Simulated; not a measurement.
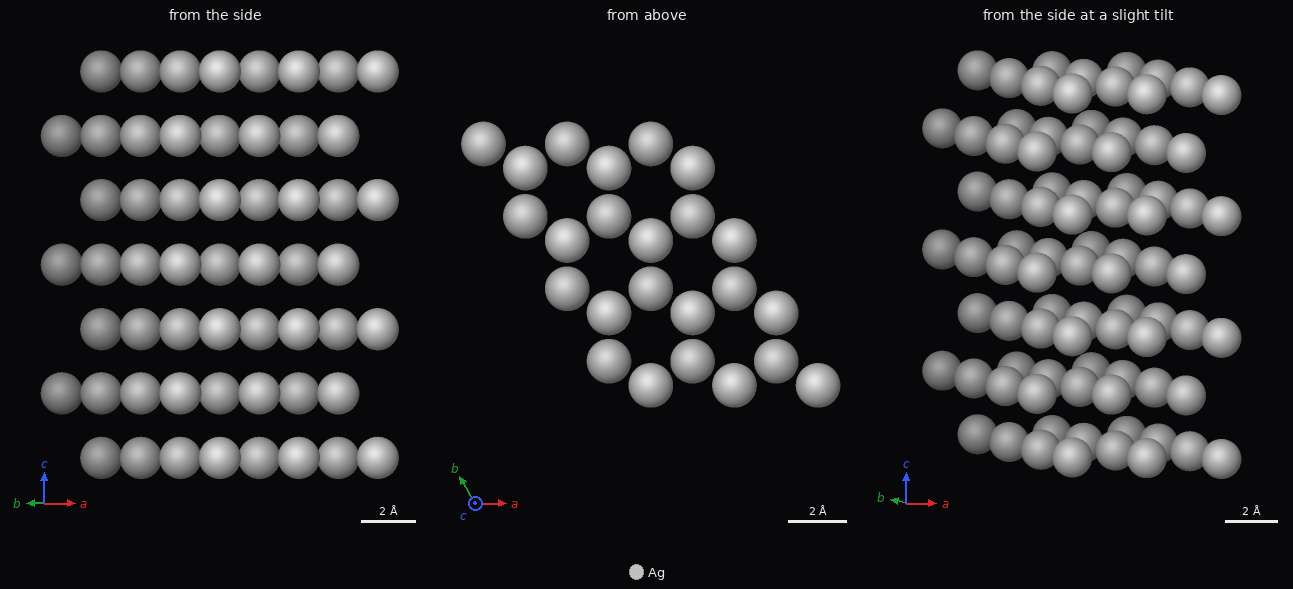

A spheres-only picture of a periodic slab, seen from the side, from above and from the side at a slight tilt. The surface normal points up in side views; the vacuum is left out. 3×4 cells are drawn in the plane, with atoms at the edges repeated.

The cell holds 7 Ag. The slab was cut from bulk Ag (P6_3/mmc).

Question: Estimate the thickness.

Answer: About 14 Å from the lowest to the highest atom.

Question: Give the sequence of planes from the top.

Answer: Seven planes: Ag / Ag / Ag / Ag / Ag / Ag / Ag.

Question: Index the surface.

Answer: (0 0 1).

Level of theory and settings: unnamed code, DFT PBE, scalar-relativistic, plane waves, PAW, a cutoff energy of 420 eV, 12×12×1 k-mesh, Gaussian smearing of 0.1 eV, no spin polarisation.

Question: What is the work function on either side?

Answer: 4.48 eV on both faces.

The cell started as a structure as deposited in the Crystallography Open Database, from which, or from its relaxed cell, a slab was cut. The atoms were relaxed in a fixed cell with DFT PBE, scalar-relativistic, plane waves, PAW.

The PBE relaxation behind this (7 atoms in its input) needed 81 s of wall time on one thread of virtual AMD Turin (Zen 5), with a peak memory of 0.61 GiB. Launch command: `dft run input.yaml --threads 1 --pin off --max-ram 2560MiB --backend cpu --events-out ev --progress --plain --runs-dir out`. The host was shared with other jobs. The program was a development build.
